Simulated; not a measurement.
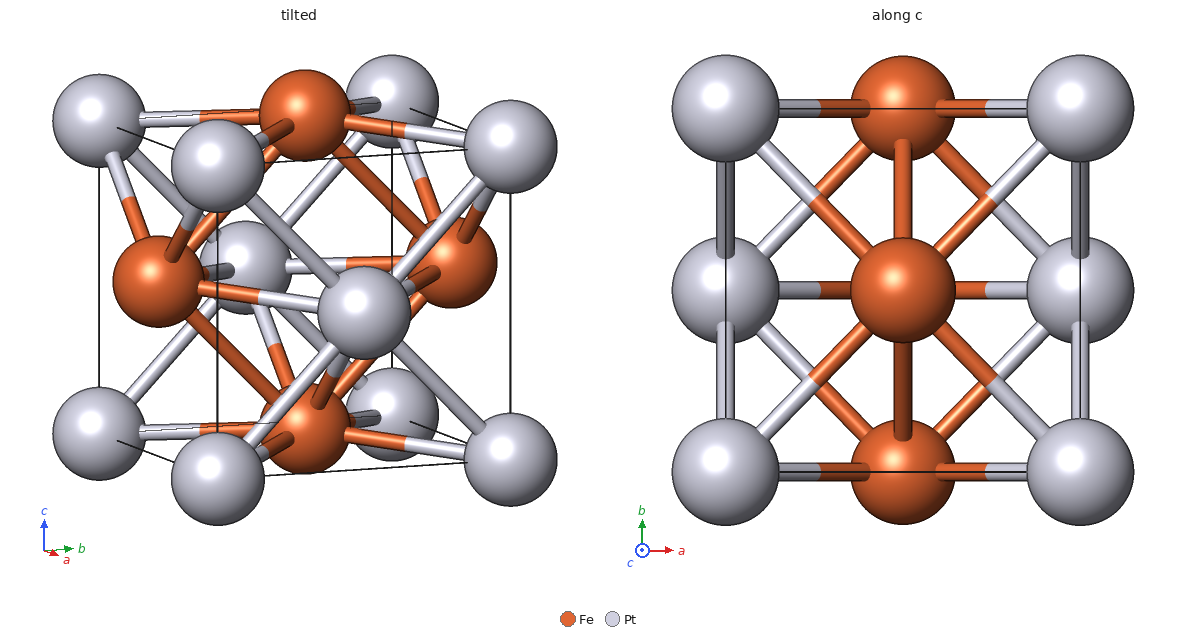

Crystal structure, ball-and-stick style, seen slightly off an axis and along the c axis. Thin lines show the conventional unit cell, with boundary atoms drawn in all their periodic places. Cell: a = 3.77 Å, b = 3.86 Å, c = 3.86 Å, α = 90.00°, β = 90.00°, γ = 90.00°.

The structure comes from a structure as deposited in the Crystallography Open Database. The cell was then strained or its atoms displaced on purpose. The program was used for an electronic-structure calculation on it.

**State composition, symmetry and coordination.**

The material is FePt. The lattice is base-centred orthorhombic and the space group Amm2 (No. 38). With Z = 2, the cell contains 2 Fe, 2 Pt. Numbers of contacts at bonding distance: Fe 10 and Pt 10. Some metal-metal contacts may not be counted.

All computed values are from the program, DFT PBE, scalar-relativistic, plane waves, PAW. Settings: plane waves to 420 eV, k-points about 0.10 Å⁻¹ apart, Gaussian smearing of 0.15 eV, collinear spins.

**Which atoms carry magnetic moments in this run, and how do they order?**

The state reached is ferromagnetic. Sizes: Fe 3.0 μB and Pt 0.4 μB; net moment 3.3 μB in the run's cell of 2 atoms.

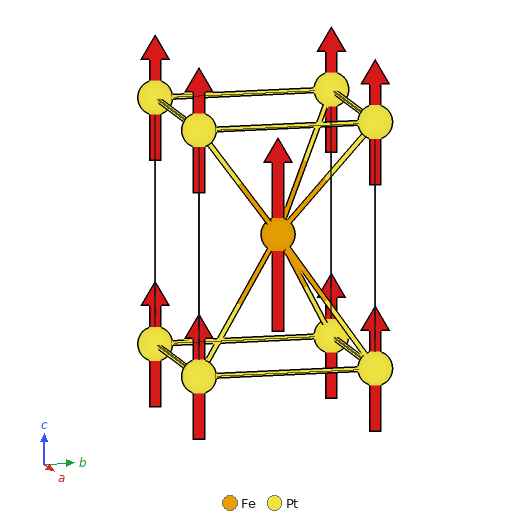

Site moments above 0.25 μB as arrows, small induced ones on non-metal atoms left out (red along the largest or up, blue against, purple across). The run's cell of 2 atoms is drawn, so axes and origin can differ from the first picture.

**Does it come out as a metal, or with a gap?**

No gap: in this calculation bands cross the Fermi level.

**Do the forces and the stress vanish for this geometry?**

No. The largest force is 0.94 eV/Å. The pressure is 2.5 GPa, so the cell would expand. The stress isn't hydrostatic: its largest component is 4.2 GPa in size.

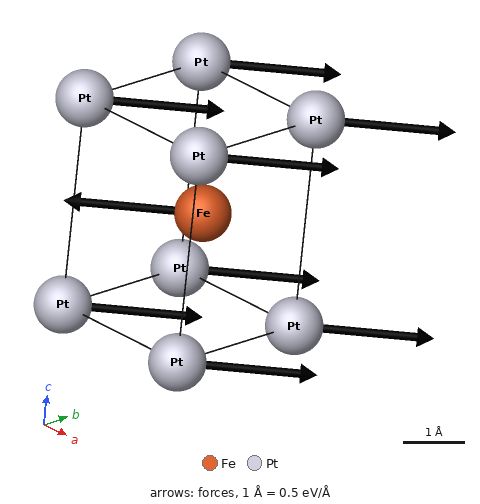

The forces as arrows. The run's cell of 2 atoms is drawn, so axes and origin can differ from the first picture.

Cost: a run of the PBE single point behind this (2 atoms in its input) took 2 min on one thread of Intel Xeon 6975P-C (Granite Rapids), with a peak memory of 1.6 GiB. Command: `dft run input.yaml --threads 1 --pin off --max-ram 2560MiB --backend cpu --events-out ev --progress --plain --runs-dir out`. The host was shared, so the time is rough. The program was a development build.
